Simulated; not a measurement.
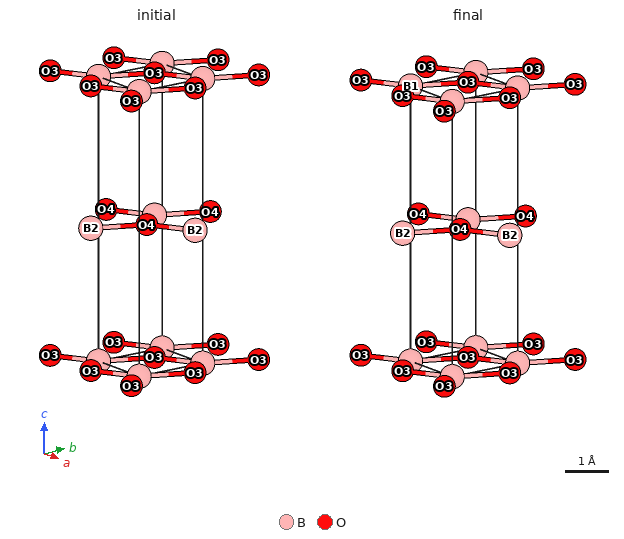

The structure of solid BO (a generated structure, set up in P-6m2) (coarse preliminary run) before (left) and after (right) a relaxation, at one scale.

A ball-and-stick model of the cell of the calculation, seen slightly off an axis.

Case: N → O on all its sites, cell and atoms relaxed.

These are results of DFT r2SCAN, scalar-relativistic, plane waves, PAW, not measurements.

Input file:
```yaml
crystal:
  lattice:
    - [2.4516856323, 0.0, 0.0]
    - [-1.2258428161, 2.1232220397, 0.0]
    - [0.0, 0.0, 6.7232620284]
  atoms:
    - { symbol: B, position: [0.0, 0.0, 0.0] }
    - { symbol: B, position: [0.3333333333, 0.6666666667, 0.5] }
    - { symbol: O, position: [0.3333333333, 0.6666666667, 0.0] }
    - { symbol: O, position: [0.6666666667, 0.3333333333, 0.5] }
basis:
  ecutwfc: 500
kpoints:
  mp_grid: { grid: [9, 9, 4] }
hamiltonian:
  xc: r2scan
scf:
  occupations: { method: gaussian, width: 0.1 }
output:
  forces: true
  stress: true
  eigenvalues: true
relax:
  adjacent_minimum: "off"
  f_tol: 0.05
  max_steps: 60
  cell: { stress_tol: 0.5 }
```

Command:
```bash
dft run input.yaml --threads 1 --pin off --max-ram 2560MiB --backend cpu --events-out ev --progress --plain --runs-dir out
```

**Summarise the run.**

No atom moves by more than 0.005 Å relative to the cell. The volume changes by +2.1 %, with a = b 2.452 → 2.519 Å (+2.8 %), c 6.723 → 6.500 Å (−3.3 %). Some distances before and after: B1–O3 1.415 → 1.454 Å. The space group stays P-6m2 (No. 187). The energy falls by 0.137 eV per cell of the calculation in 3 accepted moves (4 points after the start). All forces vanish by symmetry, so only the cell relaxes. The pressure goes from 15.58 to −0.01 GPa. At 1 point the geometry stayed and the basis and grid were re-selected for the new cell (energy shift of 0.4 meV per cell of the calculation at most each time). The run took 16 s on 1 thread of Intel(R) Xeon(R) 6975P-C (Granite Rapids) (shared host), peak memory 0.45 GiB.
